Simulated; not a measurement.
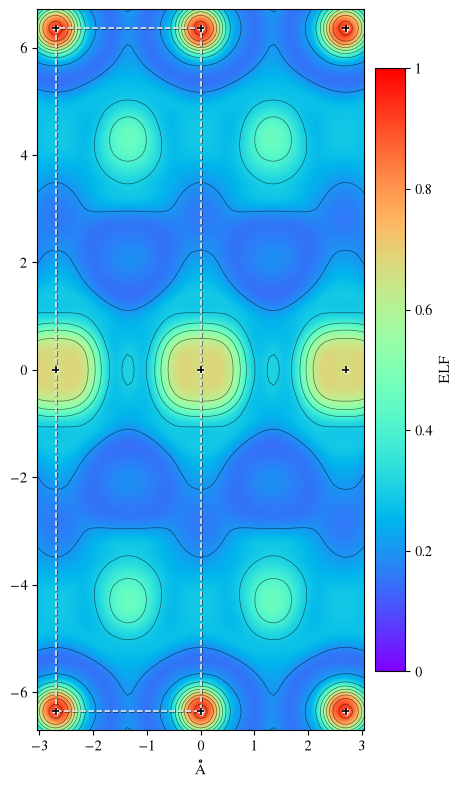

The electron localisation function on a plane through atoms (crosses mark nuclei in the plane).

The calculation used an electronic-structure code, DFT PBEsol, scalar-relativistic, plane waves, PAW.

Candidates:
A. Li, a = 4.27 Å, b = 4.27 Å, c = 4.27 Å, α = 90.00°, β = 90.00°, γ = 90.00°. Space group Fm-3m; changed on purpose from its base cell (volume × 0.97); computed without spin polarisation.
B. TiB2, a = 2.96 Å, b = 2.96 Å, c = 3.11 Å, α = 90.00°, β = 90.00°, γ = 120.00°. Space group P6/mmm; changed on purpose from its base cell (volume × 0.94, shape and atoms relaxed); computed pressure about 18 GPa in this cell; computed without spin polarisation.
C. CuPt, a = 2.70 Å, b = 2.70 Å, c = 12.72 Å, α = 90.00°, β = 90.00°, γ = 120.00°. Space group R-3m; a structure from a database of computed crystals, not necessarily the ambient phase; computed without spin polarisation.

Question: Which candidate gave the map?

Answer: Candidate C: CuPt on the (100) plane of the conventional cell, which holds Cu and Pt. Cu–Cu (2.70 Å): the ELF is about 0.20 at the midpoint; no shared electron pair shows on this line. Pt–Pt (2.70 Å): the ELF is about 0.30 at the midpoint (no localised pair shows between them).

Wall-clock times: PBEsol single point, 3.6 s on one thread of AMD EPYC (Zen 3); PBEsol fixed-volume relaxation (3 atoms), 42 s on one thread of AMD EPYC (Zen 3); PBEsol cell relaxation (2 atoms), 2.6 min on one thread of Arm Neoverse V1. The times give a sense of scale, and aren't a controlled comparison. The hosts were shared with other jobs. The program was a development build.
